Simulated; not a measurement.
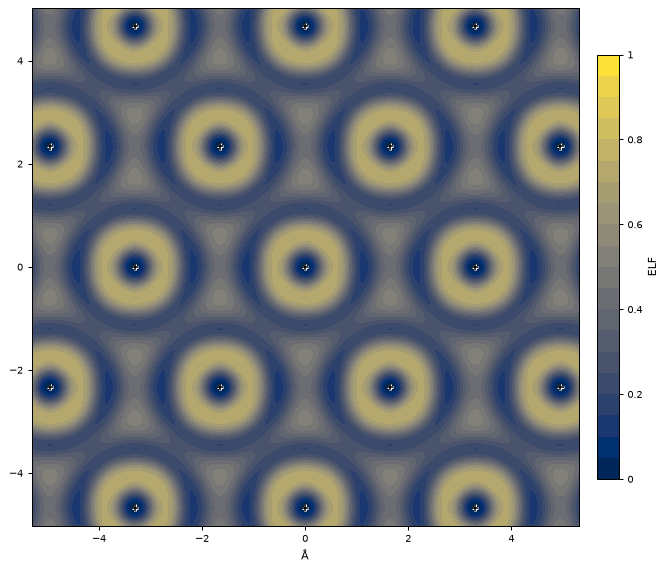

The ELF on a plane through atoms (crosses mark nuclei in the plane).

The calculation used an electronic-structure code, Kohn-Sham DFT of a periodic cell, r2SCAN, built-in PAW.

Candidates:
A. Ta, a = 3.30 Å, b = 3.30 Å, c = 3.30 Å, α = 90.00°, β = 90.00°, γ = 90.00°. Space group Im-3m.
B. NaCl, a = 3.50 Å, b = 3.50 Å, c = 3.50 Å, α = 90.00°, β = 90.00°, γ = 90.00°. Space group Pm-3m; a cell that goes back to a database of computed crystals (as listed there, or changed since), not necessarily the ambient phase.

### Which candidate gave the map?

Candidate A: Ta on the (110) plane of the conventional cell, which holds Ta. Ta–Ta (2.86 Å): the ELF is about 0.30 at the midpoint; no localised pair shows between them.

Timing: of two timed runs behind this (r2SCAN band structure), the shorter took 2.8 s of wall time and the longer 4 s, on 2 threads of Intel Xeon at 2.7 GHz. The hosts were shared with other jobs. The program was a development build.
